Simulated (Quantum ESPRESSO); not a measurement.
**A series of single points on TaTi**

System: TaTi (Cmmm, 2 atoms in the cell).
Method: Kohn-Sham DFT of a periodic cell, PBEsol, GBRV 1.5 PBEsol, no spin polarisation (Quantum ESPRESSO 7.5).

The 7 runs differ only in the geometry, by an even scaling of the cell at fixed fractional positions. The structure derives from a Materials Project entry.

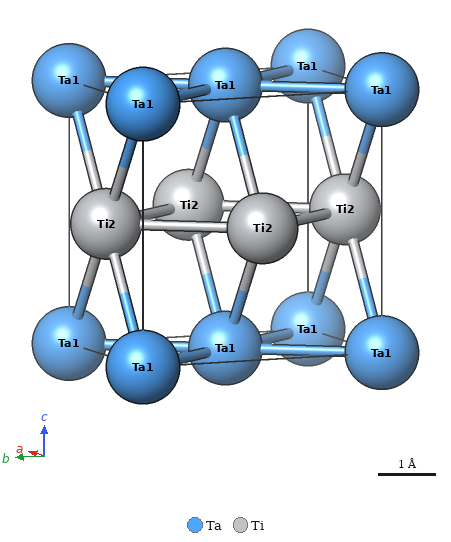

Figure 1. The structure of run 4 (ball-and-stick view of the cell 2 times as large as that of the calculation, set on its symmetry axes, seen at an oblique angle; atoms are numbered from 1 in the order of the input). An atom can appear more than once, as a periodic image.

## Input of run 4
```
&CONTROL
  calculation = 'scf'
  prefix = 'pwscf'
  outdir = './tmp'
  pseudo_dir = './pseudo'
  tstress = .true.
  disk_io = 'nowf'
/
&SYSTEM
  ibrav = 0
  nat = 2
  ntyp = 2
  ecutwfc = 56
  ecutrho = 448
  nbnd = 19
  occupations = 'smearing'
  smearing = 'fd'
  degauss = 0.00367493
/
&ELECTRONS
  conv_thr = 4d-10
  electron_maxstep = 120
  mixing_beta = 0.5
/
ATOMIC_SPECIES
Ta   180.9479 ta_pbesol_v1.uspp.F.UPF
Ti    47.8670 ti_pbesol_v1.4.uspp.F.UPF
CELL_PARAMETERS angstrom
   1.6328756750   -2.2974926500    0.0000000000
   1.6328756750    2.2974926500    0.0000000000
   0.0000000000    0.0000000000    4.6841286900
ATOMIC_POSITIONS crystal
Ta     0.0000000000    0.0000000000    0.0000000000
Ti     0.5000000000    0.5000000000    0.5000000000
K_POINTS automatic
10 10 6 0 0 0
```

Command:
```bash
OMP_NUM_THREADS=1 mpirun -n 2 pw.x -nk 2 -in pw.in > pw.out
```

Run 5 differs from it as follows:
```diff
-   1.6328756750   -2.2974926500    0.0000000000
-   1.6328756750    2.2974926500    0.0000000000
-   0.0000000000    0.0000000000    4.6841286900
+   1.6436897363   -2.3127082765    0.0000000000
+   1.6436897363    2.3127082765    0.0000000000
+   0.0000000000    0.0000000000    4.7151503139
```

## Results, with one run withheld

| run | volume per atom (Å³) | free energy per atom, from the lowest run given (meV) | pressure (GPa) |
| --- | --- | --- | --- |
| 1 | 16.518 | 8.18 | 5.34 |
| 2 | 16.870 | 0.37 | 1.79 |
| 3 | 17.221 | 0.00 | −1.44 |
| 4 | 17.573 | 6.43 | −4.41 |
| 5 | 17.924 | ? | ? |
| 6 | 18.276 | 37.43 | −9.60 |
| 7 | 18.627 | 60.99 | −11.87 |

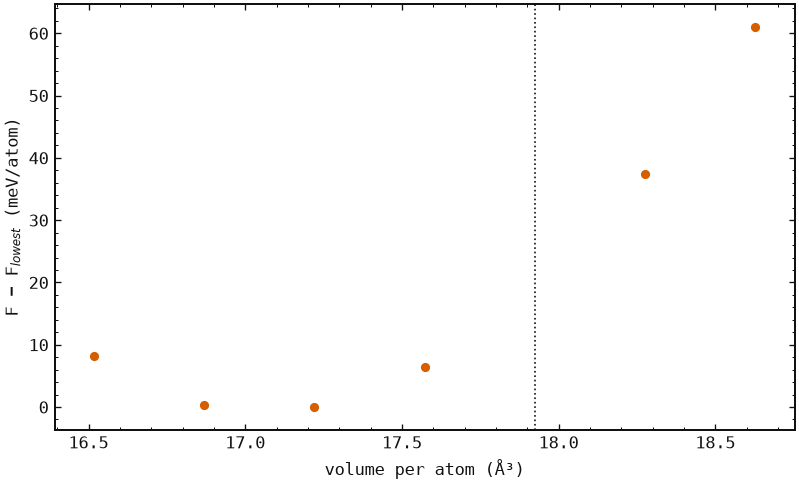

Figure 2. Free energy per atom of the runs given; the dotted line marks run 5.

Estimate the energy of run 5 from the others.

A cubic polynomial in V^(−2/3) (the Birch–Murnaghan form), fitted to the 6 runs given, misses them by under 0.01 meV per atom. With x = V^(−2/3) − 0.14842 Å⁻², it reads F = 4.3011 − 4083.9 x + 8.3776e+05 x² − 2.0666e+06 x³ (meV per atom). At run 5 it gives 19.05 meV per atom, and the run itself gives 19.08. The slope of the fit gives a pressure −dF/dV of −7.10 GPa there, and the run prints −7.13 GPa. The fit has its minimum at 17.063 Å³ per atom, where V d²F/dV² gives 156 GPa. Cell shape and fractional positions are held, so this is the stiffness under even scaling; the relaxed bulk modulus wasn't computed.

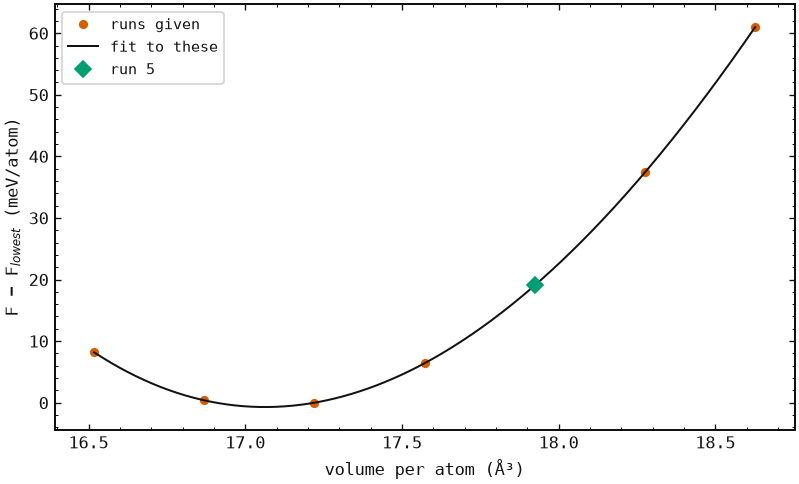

Figure 3. The fit and the withheld run.

## Some lines of the output (run 5)
```
[...]
     total energy              =    -260.88471500 Ry
     total energy              =    -260.88850403 Ry
     total energy              =    -260.88861997 Ry
     total energy              =    -260.88831084 Ry
     total energy              =    -260.88852363 Ry
     total energy              =    -260.88853248 Ry
     total energy              =    -260.88853391 Ry
     total energy              =    -260.88853421 Ry
     total energy              =    -260.88853422 Ry
     the Fermi energy is    15.5307 ev
!    total energy              =    -260.88853422 Ry
     The total energy is F=E-TS. E is the sum of the following terms:
     Computing stress (Cartesian axis) and pressure
          total   stress  (Ry/bohr**3)                   (kbar)     P=      -71.26
```

Notes on the run: negative rho. Spin–orbit coupling is left out, which matters for Ta.

Timing: 7 timed runs behind this (PBEsol single point; inputs of 2 atoms) took 17 to 27 s of wall time each (median 20 s), on 2 MPI ranks of AMD EPYC 9R45 (Zen 5). The hosts were shared with other jobs, which can slow a run.
